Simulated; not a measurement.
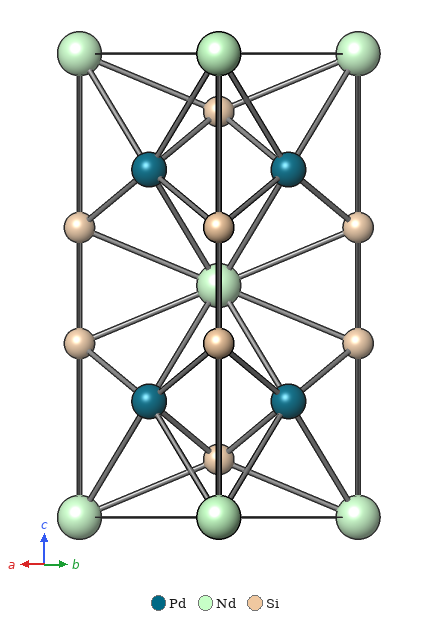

View along [110], drawn as a ball-and-stick model. The conventional unit cell is drawn as a box.

Cell dimensions are a = 4.185 Å, b = 4.185 Å, c = 9.848 Å, α = 90.00°, β = 90.00°, γ = 90.00°.

Bonds shown: Nd–Pd up to 3.69 Å, Nd–Si up to 4.04 Å, Pd–Si up to 3.06 Å, Si–Si up to 2.58 Å (cut-off distances).

The composition is NdSi$_{2}$Pd$_{2}$.

Question: What lattice type does the structure have?

Answer: Body-centred tetragonal.

Question: Describe the environment of the Nd atoms.

Answer: Ten Si and eight Pd (about 3.2 to 3.7 Å to Si, 3.2 Å to Pd). Some metal-metal contacts may not be counted.

Question: Does the bonding give isolated units, chains, sheets or a framework?

Answer: The bonds build a three-dimensional framework.

Provenance: a structure as deposited in the Crystallography Open Database, scaled to 98.7 % of the listed volume; not relaxed. It was run through an electronic-structure code as a DFT input.

At this level of theory the cell isn't at rest (compressed, at 4 GPa and forces up to 1.1 eV/Å), so its distances can differ from those at equilibrium, the more so the softer the solid.

The run behind this (5 atoms in its input) needed 35 s on one thread (processor not recorded). The program was a development build.
